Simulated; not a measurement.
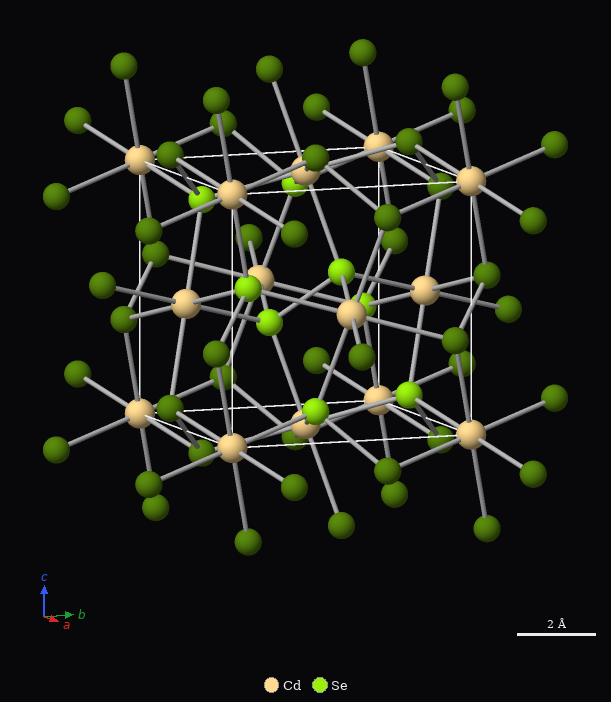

Fig. 1: The structure as given in the input (ball-and-stick view of the cell of the calculation, seen slightly off an axis; neighbours outside the cell are drawn fainter). Near neighbours in the crystal (not all of them lie inside the picture): Cd has 6 Se at 2.78 Å; Se has 3 Cd at 2.78 Å and 1 Se at 2.49 Å.

CdSe2: geometry relaxation (part 1 of 2)

The run: geometry relaxation of CdSe2 (Pa-3, 12 atoms in the cell). Method and program: DFT PBE, scalar-relativistic, plane waves, PAW, no spin polarisation.

The structure was made by swapping elements on the sites of another compound; it need not be a known phase. It belongs to a series of runs on one base structure; here: Zn -> Cd on all its sites, cell and atoms relaxed.

**Output**
```
Engine: dft, x86_64-unknown-linux-gnu
Pseudopotentials: kind: paw
Pseudopotential: Cd, paw, valence charge 20, recommended cutoff 420 eV (normal), Cd.paw
Pseudopotential: Se, paw, valence charge 16, recommended cutoff 420 eV (normal), Se.paw
Functional definition: PBE
  parameter kappa = 0.804
  parameter beta = 0.06672455060314922
  exchange = pbe_x(kappa = kappa, mu = beta*pi^2/3)
  correlation = pbe_c(beta = beta)
Crystal: 12 atoms, lattice volume = 290.000 Å³
Basis set: ecut = 420 eV, 5695 PW (Γ), exchange–correlation on 90×90×90 points (8 copies of the dense FFT grid, shifted against one another)
Bands: 125, of which v1, the nominal top of the filled ones, is band 104 counted from 1 (103 counted from 0)
Symmetry: 24 space group operations
Space group: Pa-3 (ITA 205), of the structure as read, at distance tolerance 6.6e-5 Å
k-points: 11 of 64
Non-local potential: Cd, projectors of the file, l = 0: 3, l = 1: 2, l = 2: 2, l = 3: 1
Non-local potential: Se, projectors of the file, l = 0: 2, l = 1: 2, l = 2: 3, l = 3: 1
PAW form: soft (Blöchl's): semilocal exchange-correlation on the pseudo side does not see the compensation charge
PAW one-centre angular grid: Cd, 590 points (default); XC on 64 Gauss nodes
PAW one-centre angular grid: Se, 590 points (default); XC on 64 Gauss nodes
Initial density: superposition of atomic densities (neutral atoms: chi_scale 0, normalization atom), corrected by the library's trained network
Initial wavefunctions: pseudopotential atomic-orbital guess
Functional: x = pbe(κ = 0.804, μ = 0.2195149727645171), c = pbe(β = 0.06672455060314922)
SCF iter   1: F=—  HF=-76774.183486 eV  |F-HF|=—  |Δ(HF+E_count)|=         —  Δρ=1.14e-3  dr2=2.74e-3  ethr=1.77e-3  ⟨swp⟩=6.0  Hψ=4755  notcnv=0  defer=6
preconditioner: auto → Resta (q_TF=auto, 2.581 Å⁻¹)  ε∞=4.4  [insulator: Δε(μ)=0.632 eV  Ē_g=11.508 eV  σ=0.020 eV  W_gap=1.00  n_scr=80 (ndim 8)  ℏωp=21.4 eV  f_vac=0.046  D(μ)=0.00/eV (n_scr^D=0)  ε∞_Penn≈4.4]
SCF iter   2: F=—  HF=-76774.187484 eV  |F-HF|=—  |Δ(HF+E_count)|=   4.00e-3  Δρ=6.30e-4  dr2=8.67e-4  ethr=1.32e-6  ⟨swp⟩=2.2  Hψ=2332  notcnv=0  defer=132
SCF iter   3: F=—  HF=-76774.188163 eV  |F-HF|=—  |Δ(HF+E_count)|=   6.80e-4  Δρ=2.21e-4  dr2=1.13e-4  ethr=4.17e-7  ⟨swp⟩=2.0  Hψ=1746  notcnv=0  defer=132
SCF iter   4: F=—  HF=-76774.188216 eV  |F-HF|=—  |Δ(HF+E_count)|=   5.20e-5  Δρ=5.91e-5  dr2=9.58e-6  ethr=5.43e-8  ⟨swp⟩=2.0  Hψ=2318  notcnv=0  defer=132
SCF iter   5: F=—  HF=-76774.188130 eV  |F-HF|=—  |Δ(HF+E_count)|=   8.60e-5  Δρ=1.80e-5  dr2=8.77e-7  ethr=4.61e-9  ⟨swp⟩=2.0  Hψ=1746  notcnv=0  defer=132
SCF iter   6: F=-76774.188130 eV  HF=-76774.188130 eV  |F-HF|=3.56e-8  |Δ(HF+E_count)|=   8.35e-7  Δρ=4.45e-6  dr2=7.00e-8  ethr=4.81e-11  ⟨swp⟩=8.2  Hψ=6674  notcnv=0
SCF 1 converged in 6 iterations: F = -76774.188130 eV  dr2 = 7.00e-8
  greatest PAW one-centre occupation: 1.000 electrons in one spin orbital (limit 2), on the Cd atom at site 0 (counted from 0), in its partial waves of l = 0
relax step   1: F+E_penalty+E_count = -76774.18813039 eV  Δ(F+E_penalty+E_count) = +0.000e0 eV  max|allowed force component| = 5.028e-1 eV/Å  Δτ_max = 0.0000 Å  P = +2.108 GPa  Ω = 290.000 Å³  (6 SCF iters, dr2 threshold 1.00e-7 eV, accepted)
Crystal: 12 atoms, lattice volume = 326.788 Å³
Basis set: ecut = 420 eV, 6403 PW (Γ), exchange–correlation on 90×90×90 points (8 copies of the dense FFT grid, shifted against one another)
Initial density: handed on by an earlier stage of this run
Initial wavefunctions: those handed on with the density
iter 1 solved again at ethr=1.19e-4 eV; its pass at ethr=3.10e-3 eV (dr2=2.48e-1 eV) is discarded
SCF iter   1: F=—  HF=-76774.394889 eV  |F-HF|=—  |Δ(HF+E_count)|=         —  Δρ=7.47e-3  dr2=2.47e-1  ethr=1.19e-4  ⟨swp⟩=3.0  Hψ=7406  notcnv=0
preconditioner: auto → Resta (q_TF=auto, 2.530 Å⁻¹)  ε∞=4.3  [insulator: Δε(μ)=0.666 eV  Ē_g=11.050 eV  σ=0.020 eV  W_gap=1.00  n_scr=80 (ndim 8)  ℏωp=20.1 eV  f_vac=0.102  D(μ)=0.00/eV (n_scr^D=0)  ε∞_Penn≈4.3]
SCF iter   2: F=—  HF=-76774.339339 eV  |F-HF|=—  |Δ(HF+E_count)|=   5.56e-2  Δρ=3.79e-3  dr2=5.45e-2  ethr=1.19e-4  ⟨swp⟩=3.5  Hψ=2181  notcnv=0
SCF iter   3: F=—  HF=-76774.331518 eV  |F-HF|=—  |Δ(HF+E_count)|=   7.82e-3  Δρ=9.64e-4  dr2=4.28e-3  ethr=2.62e-5  ⟨swp⟩=3.1  Hψ=2096  notcnv=0  defer=13
SCF iter   4: F=—  HF=-76774.332293 eV  |F-HF|=—  |Δ(HF+E_count)|=   7.74e-4  Δρ=3.67e-4  dr2=6.00e-4  ethr=2.06e-6  ⟨swp⟩=2.0  Hψ=2781  notcnv=0  defer=145
SCF iter   5: F=—  HF=-76774.332578 eV  |F-HF|=—  |Δ(HF+E_count)|=   2.86e-4  Δρ=8.75e-5  dr2=3.16e-5  ethr=2.89e-7  ⟨swp⟩=2.0  Hψ=2197  notcnv=0  defer=145
SCF iter   6: F=—  HF=-76774.332616 eV  |F-HF|=—  |Δ(HF+E_count)|=   3.73e-5  Δρ=5.29e-5  dr2=9.79e-6  ethr=1.52e-8  ⟨swp⟩=2.0  Hψ=2197  notcnv=0  defer=145
SCF iter   7: F=-76774.332630 eV  HF=-76774.332629 eV  |F-HF|=1.25e-6  |Δ(HF+E_count)|=   1.35e-5  Δρ=1.21e-5  dr2=4.39e-7  ethr=5.77e-10  ⟨swp⟩=8.1  Hψ=7799  notcnv=0
SCF 2 converged in 7 iterations: F = -76774.332630 eV  dr2 = 4.39e-7
  greatest PAW one-centre occupation: 1.000 electrons in one spin orbital (limit 2), on the Cd atom at site 3 (counted from 0), in its partial waves of l = 0
relax step   2: F+E_penalty+E_count = -76774.33263048 eV  Δ(F+E_penalty+E_count) = -1.445e-1 eV  max|allowed force component| = 2.114e-1 eV/Å  Δτ_max = 0.1059 Å  P = -2.146 GPa  Ω = 326.788 Å³  energy of the carried Pulay correction = -6.329e-3 eV  (7 SCF iters, dr2 threshold 1.20e-6 eV, accepted)
Crystal: 12 atoms, lattice volume = 308.921 Å³
Basis set: ecut = 420 eV, 6031 PW (Γ), exchange–correlation on 90×90×90 points (8 copies of the dense FFT grid, shifted against one another)
iter 1 solved again at ethr=2.21e-5 eV; its pass at ethr=3.10e-3 eV (dr2=4.61e-2 eV) is discarded
SCF iter   1: F=—  HF=-76774.548314 eV  |F-HF|=—  |Δ(HF+E_count)|=         —  Δρ=3.05e-3  dr2=4.35e-2  ethr=2.21e-5  ⟨swp⟩=3.1  Hψ=7139  notcnv=0
preconditioner: auto → Resta (q_TF=auto, 2.554 Å⁻¹)  ε∞=4.3  [insulator: Δε(μ)=0.666 eV  Ē_g=11.356 eV  σ=0.020 eV  W_gap=1.00  n_scr=80 (ndim 8)  ℏωp=20.7 eV  f_vac=0.065  D(μ)=0.00/eV (n_scr^D=0)  ε∞_Penn≈4.3]
SCF iter   2: F=—  HF=-76774.537108 eV  |F-HF|=—  |Δ(HF+E_count)|=   1.12e-2  Δρ=1.56e-3  dr2=9.56e-3  ethr=2.09e-5  ⟨swp⟩=2.3  Hψ=1924  notcnv=0
SCF iter   3: F=—  HF=-76774.534862 eV  |F-HF|=—  |Δ(HF+E_count)|=   2.25e-3  Δρ=4.33e-4  dr2=6.86e-4  ethr=4.60e-6  ⟨swp⟩=2.2  Hψ=2053  notcnv=0
SCF iter   4: F=—  HF=-76774.534829 eV  |F-HF|=—  |Δ(HF+E_count)|=   3.29e-5  Δρ=1.41e-4  dr2=8.76e-5  ethr=3.30e-7  ⟨swp⟩=2.0  Hψ=2328  notcnv=0
SCF iter   5: F=—  HF=-76774.534843 eV  |F-HF|=—  |Δ(HF+E_count)|=   1.40e-5  Δρ=5.68e-5  dr2=1.27e-5  ethr=4.21e-8  ⟨swp⟩=2.0  Hψ=2343  notcnv=0
SCF iter   6: F=-76774.534855 eV  HF=-76774.534854 eV  |F-HF|=1.71e-6  |Δ(HF+E_count)|=   1.06e-5  Δρ=1.81e-5  dr2=9.82e-7  ethr=5.77e-10  ⟨swp⟩=3.5  Hψ=6237  notcnv=0
SCF 3 converged in 6 iterations: F = -76774.534855 eV  dr2 = 9.82e-7
  greatest PAW one-centre occupation: 1.000 electrons in one spin orbital (limit 2), on the Cd atom at site 2 (counted from 0), in its partial waves of l = 0
relax step   3: F+E_penalty+E_count = -76774.53485527 eV  Δ(F+E_penalty+E_count) = -2.022e-1 eV  max|allowed force component| = 2.685e-2 eV/Å  Δτ_max = 0.0370 Å  P = -0.420 GPa  Ω = 308.921 Å³  energy of the carried Pulay correction = -3.412e-3 eV  (6 SCF iters, dr2 threshold 1.20e-6 eV, accepted)
Crystal: 12 atoms, lattice volume = 305.966 Å³
iter 1 solved again at ethr=1.03e-6 eV; its pass at ethr=3.10e-3 eV (dr2=2.13e-3 eV) is discarded
SCF iter   1: F=—  HF=-76774.538446 eV  |F-HF|=—  |Δ(HF+E_count)|=         —  Δρ=4.00e-4  dr2=1.07e-3  ethr=1.03e-6  ⟨swp⟩=2.0  Hψ=5608  notcnv=0
preconditioner: auto → Resta (q_TF=auto, 2.558 Å⁻¹)  ε∞=4.3  [insulator: Δε(μ)=0.702 eV  Ē_g=11.365 eV  σ=0.020 eV  W_gap=1.00  n_scr=80 (ndim 8)  ℏωp=20.8 eV  f_vac=0.066  D(μ)=0.00/eV (n_scr^D=0)  ε∞_Penn≈4.3]
SCF iter   2: F=—  HF=-76774.538173 eV  |F-HF|=—  |Δ(HF+E_count)|=   2.73e-4  Δρ=2.12e-4  dr2=2.33e-4  ethr=5.16e-7  ⟨swp⟩=2.0  Hψ=1785  notcnv=0
SCF iter   3: F=—  HF=-76774.538049 eV  |F-HF|=—  |Δ(HF+E_count)|=   1.25e-4  Δρ=6.87e-5  dr2=2.61e-5  ethr=1.12e-7  ⟨swp⟩=2.0  Hψ=1595  notcnv=0
SCF iter   4: F=—  HF=-76774.538050 eV  |F-HF|=—  |Δ(HF+E_count)|=   1.71e-6  Δρ=2.44e-5  dr2=2.46e-6  ethr=1.25e-8  ⟨swp⟩=2.0  Hψ=1899  notcnv=0
SCF iter   5: F=-76774.538052 eV  HF=-76774.538052 eV  |F-HF|=1.60e-7  |Δ(HF+E_count)|=   1.39e-6  Δρ=6.53e-6  dr2=1.24e-7  ethr=2.12e-10  ⟨swp⟩=7.0  Hψ=6252  notcnv=0
SCF 4 converged in 5 iterations: F = -76774.538052 eV  dr2 = 1.24e-7
relax step   4: F+E_penalty+E_count = -76774.53805190 eV  Δ(F+E_penalty+E_count) = -3.197e-3 eV  max|allowed force component| = 2.376e-2 eV/Å  Δτ_max = 0.0018 Å  P = +0.140 GPa  Ω = 305.966 Å³  energy of the carried Pulay correction = -2.902e-3 eV  (5 SCF iters, dr2 threshold 4.42e-7 eV, accepted)
Crystal: 12 atoms, lattice volume = 306.538 Å³
iter 1 solved again at ethr=4.67e-8 eV; its pass at ethr=3.10e-3 eV (dr2=9.71e-5 eV) is discarded
SCF iter   1: F=—  HF=-76774.538542 eV  |F-HF|=—  |Δ(HF+E_count)|=         —  Δρ=1.09e-4  dr2=5.55e-5  ethr=4.67e-8  ⟨swp⟩=2.2  Hψ=5209  notcnv=0
preconditioner: auto → Resta (q_TF=auto, 2.558 Å⁻¹)  ε∞=4.4  [insulator: Δε(μ)=0.701 eV  Ē_g=11.346 eV  σ=0.020 eV  W_gap=1.00  n_scr=80 (ndim 8)  ℏωp=20.8 eV  f_vac=0.067  D(μ)=0.00/eV (n_scr^D=0)  ε∞_Penn≈4.4]
SCF iter   2: F=—  HF=-76774.538568 eV  |F-HF|=—  |Δ(HF+E_count)|=   2.56e-5  Δρ=5.67e-5  dr2=1.21e-5  ethr=2.67e-8  ⟨swp⟩=2.0  Hψ=1719  notcnv=0
SCF iter   3: F=—  HF=-76774.538462 eV  |F-HF|=—  |Δ(HF+E_count)|=   1.06e-4  Δρ=1.58e-5  dr2=8.64e-7  ethr=5.84e-9  ⟨swp⟩=2.0  Hψ=2047  notcnv=0
SCF iter   4: F=—  HF=-76774.538462 eV  |F-HF|=—  |Δ(HF+E_count)|=   1.99e-7  Δρ=4.46e-6  dr2=6.33e-8  ethr=4.15e-10  ⟨swp⟩=2.0  Hψ=2123  notcnv=0
SCF iter   5: F=-76774.538462 eV  HF=-76774.538462 eV  |F-HF|=1.28e-9  |Δ(HF+E_count)|=   3.50e-8  Δρ=1.24e-6  dr2=5.33e-9  ethr=2.34e-11  ⟨swp⟩=4.8  Hψ=4938  notcnv=0
SCF 5 converged in 5 iterations: F = -76774.538462 eV  dr2 = 5.33e-9
relax step   5: F+E_penalty+E_count = -76774.53846187 eV  Δ(F+E_penalty+E_count) = -4.100e-4 eV  max|allowed force component| = 6.654e-4 eV/Å  Δτ_max = 0.0016 Å  P = -0.001 GPa  Ω = 306.538 Å³  energy of the carried Pulay correction = -3.002e-3 eV  (5 SCF iters, dr2 threshold 4.87e-8 eV, accepted)
Basis set: ecut = 420 eV, 6031 PW (Γ), exchange–correlation on 96×96×96 points (8 copies of the dense FFT grid, shifted against one another)
Initial wavefunctions: pseudopotential atomic-orbital guess (no wavefunctions were taken with the density)
iter 1 solved again at ethr=8.33e-8 eV; its pass at ethr=3.10e-3 eV (dr2=1.73e-4 eV) is discarded
SCF iter   1: F=—  HF=-76774.513289 eV  |F-HF|=—  |Δ(HF+E_count)|=         —  Δρ=7.19e-4  dr2=4.34e-5  ethr=8.33e-8  ⟨swp⟩=3.0  Hψ=8318  notcnv=0
preconditioner: auto → Resta (q_TF=auto, 2.558 Å⁻¹)  ε∞=4.4  [insulator: Δε(μ)=0.702 eV  Ē_g=11.349 eV  σ=0.020 eV  W_gap=1.00  n_scr=80 (ndim 8)  ℏωp=20.8 eV  f_vac=0.066  D(μ)=0.00/eV (n_scr^D=0)  ε∞_Penn≈4.4]
SCF iter   2: F=—  HF=-76774.534164 eV  |F-HF|=—  |Δ(HF+E_count)|=   2.09e-2  Δρ=3.63e-4  dr2=9.59e-6  ethr=2.09e-8  ⟨swp⟩=2.0  Hψ=1903  notcnv=0
SCF iter   3: F=—  HF=-76774.541020 eV  |F-HF|=—  |Δ(HF+E_count)|=   6.86e-3  Δρ=4.56e-5  dr2=3.09e-7  ethr=4.61e-9  ⟨swp⟩=2.0  Hψ=1903  notcnv=0
SCF iter   4: F=—  HF=-76774.541126 eV  |F-HF|=—  |Δ(HF+E_count)|=   1.06e-4  Δρ=5.03e-6  dr2=5.17e-8  ethr=1.49e-10  ⟨swp⟩=2.0  Hψ=2343  notcnv=0
SCF iter   5: F=—  HF=-76774.541127 eV  |F-HF|=—  |Δ(HF+E_count)|=   7.70e-7  Δρ=1.68e-6  dr2=1.44e-8  ethr=2.49e-11  ⟨swp⟩=2.0  Hψ=2343  notcnv=0
SCF iter   6: F=—  HF=-76774.541127 eV  |F-HF|=—  |Δ(HF+E_count)|=   1.93e-8  Δρ=4.28e-7  dr2=8.78e-10  ethr=6.93e-12  ⟨swp⟩=2.0  Hψ=1903  notcnv=0
SCF iter   7: F=-76774.541127 eV  HF=-76774.541127 eV  |F-HF|=4.37e-11  |Δ(HF+E_count)|=   1.09e-9  Δρ=1.70e-7  dr2=6.79e-11  ethr=1.00e-12  ⟨swp⟩=4.0  Hψ=4252  notcnv=0
SCF 6 converged in 7 iterations: F = -76774.541127 eV  dr2 = 6.79e-11
relax step   6: F+E_penalty+E_count = -76774.54112713 eV  Δ(F+E_penalty+E_count) = -2.665e-3 eV  max|allowed force component| = 7.031e-4 eV/Å  Δτ_max = 0.0000 Å  P = -0.009 GPa  Ω = 306.538 Å³  stress off target by 9.16e-3 GPa  SCF on the basis re-selected at this cell (its energy is not comparable with the rows above)  (7 SCF iters)
```

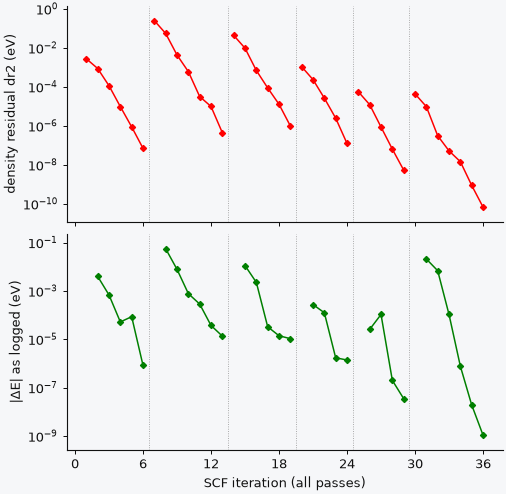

Fig. 2: Convergence of the self-consistent field: density residual dr2 and size of the energy change against the SCF iteration. The dotted lines part the SCF passes of the relaxation: geometry steps, rejected trials and re-solves on a re-selected basis. The 6 passes take 5 to 7 iterations each, 36 in all.

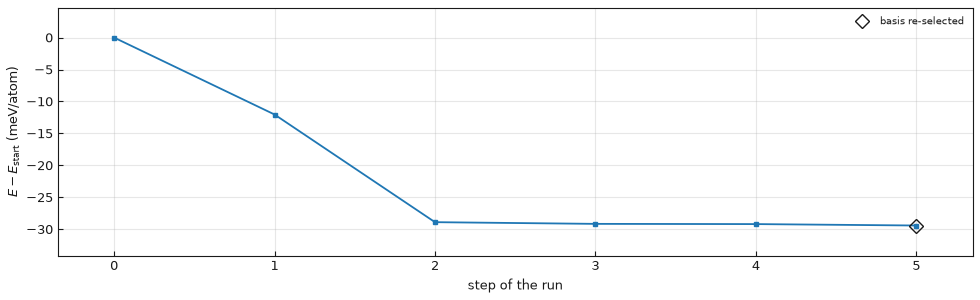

Fig. 3: Progress of the relaxation, step by step (the first geometry is step 0 here and step 1 in the log).

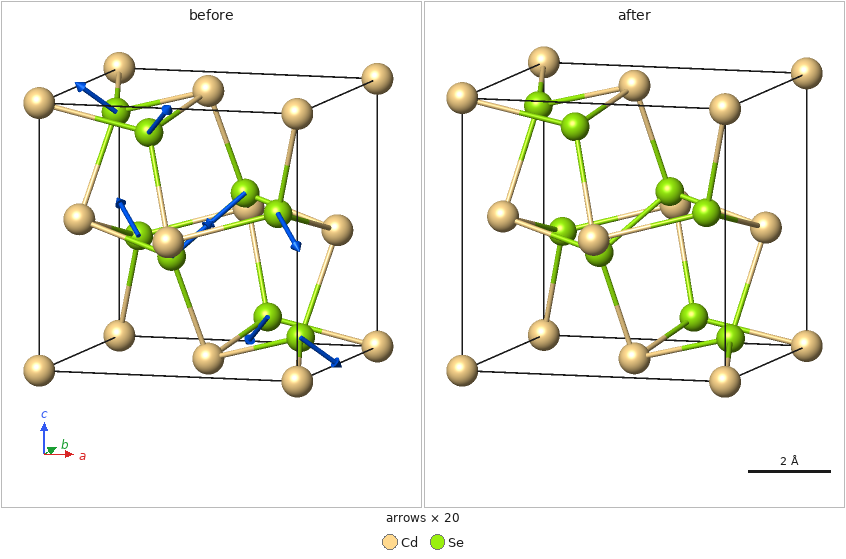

Fig. 4: Before (left) and after (right) the relaxation, at one scale (ball-and-stick view of the cell of the calculation, seen slightly off an axis). The blue arrows give the displacements (without the part carried along by the change of the cell), magnified 20 times. The energy falls by 29.2 meV per atom in 4 geometry steps. Largest force component: 0.5 eV/Å at the start, 0.0007 eV/Å at the end. The pressure goes from 2.11 to −0.01 GPa. The largest moves relative to the cell, 0.070 Å, are those of 8 atoms (Se5, Se6, Se7, Se8 and others). Cd stays in place. Cell: a = b = c 6.619 → 6.743 Å (+1.9 %). Volume +5.7 %. Among the contacts that change: Se5–Se9 2.491 → 2.396 Å, Cd1–Se10 2.783 → 2.853 Å. The space group stays Pa-3 (No. 205). A last SCF at the same geometry on a re-selected plane-wave basis shifts the energy by −0.2 meV per atom. (Atoms are counted from 1 in the order of the input.)

```
basis re-selected at this cell: Δ(F+E_penalty+E_count) = -2.665e-3 eV, ΔP = -0.008 GPa vs the last step (what re-selecting the basis moved, of the pressure what is left beyond the Pulay correction that the steps carried, after the strain that the cell walked since its last selection, with what the two solves' SCF thresholds leave and, on support functions, any second-order correction that the steps lacked; it is no measure of the basis error at this ecutwfc). The dense FFT grid was sized anew with the basis: this SCF ran on 48×48×48 points, the steps before it on 45×45×45, so part of this shift can come from that change (see relax.cell in the input reference). This SCF's stress stands 9.16e-3 GPa from its target on what of the cell is left free (relax.cell.stress_tol is 1.00e-1 GPa) and its largest allowed force component is 7.03e-4 eV/Å (relax.f_tol is 1.00e-2 eV/Å): within both
SCF converged after 7 iterations
Free energy (F): -76774.541127 eV
Harris-Foulkes:  -76774.541127 eV  (|F-HF|=4.37e-11)
Internal energy: -76774.541127 eV  (E = F + TS)
E sigma→0 (E₀):  -76774.541127 eV
Fermi energy:    9.326074 eV
--- Per-component energies (eV) ---
  E_band       = -4960.152412
  E_kinetic    = 2960.175547
  E_local      = -33258.045247  (includes V_loc(G=0)·N_el)
  E_nonlocal   = -4624.635061
  E_hartree    = 16024.135173
  E_xc         = -1535.982139
  E_vxc        = -1665.747480  (∫ρ·V_xc dr)
  E_paw        = -31629.764204  (= ΣΔE_a)
  E_vpaw       = -420.165550  (= ΣTr[D̂ρ^β])
  E_aug_tail   = -0.004520  (compensation charges beyond the density's cutoff)
  E_ewald      = -24710.420676
  E_smearing   = -0.000000  (= −TS)
  E_closure    = 0.000000  (closes the sum)
  Σ components = -76774.541127   (vs F -76774.541127, Δ=0.00e0)
--- Forces (eV/Å), atoms counted from 1 ---
  atom   1  Cd     0.00000000     0.00000000    -0.00000000
  atom   2  Cd     0.00000000    -0.00000000     0.00000000
  atom   3  Cd    -0.00000000    -0.00000000    -0.00000000
  atom   4  Cd    -0.00000000     0.00000000     0.00000000
  atom   5  Se    -0.00070309     0.00070309     0.00070309
  atom   6  Se     0.00070309     0.00070309    -0.00070309
  atom   7  Se     0.00070309    -0.00070309     0.00070309
  atom   8  Se    -0.00070309    -0.00070309    -0.00070309
  atom   9  Se     0.00070309    -0.00070309    -0.00070309
  atom  10  Se    -0.00070309    -0.00070309     0.00070309
  atom  11  Se    -0.00070309     0.00070309    -0.00070309
  atom  12  Se     0.00070309     0.00070309     0.00070309
  max |Σ_I F_I| component: 4.55e-18 eV/Å
--- Stress (GPa, compression-positive) ---
       -0.009159      -0.000000      -0.000000
       -0.000000      -0.009159       0.000000
       -0.000000       0.000000      -0.009159
  P = ⅓ Tr σ = -0.0092 GPa (-0.092 kbar)
--- Band table (eV; the first three rows and the last of 11) ---
```

The PBE cell relaxation behind this (12 atoms in its input) took 86 s (wall time) on 2 threads of Intel Xeon at 2.7 GHz, with a peak memory of 0.93 GiB. Command: `dft run input.yaml --threads 2 --pin off --max-ram 5120MiB --backend cpu --events-out ev --progress --plain --runs-dir out`. The host was shared, and the program was a development build.
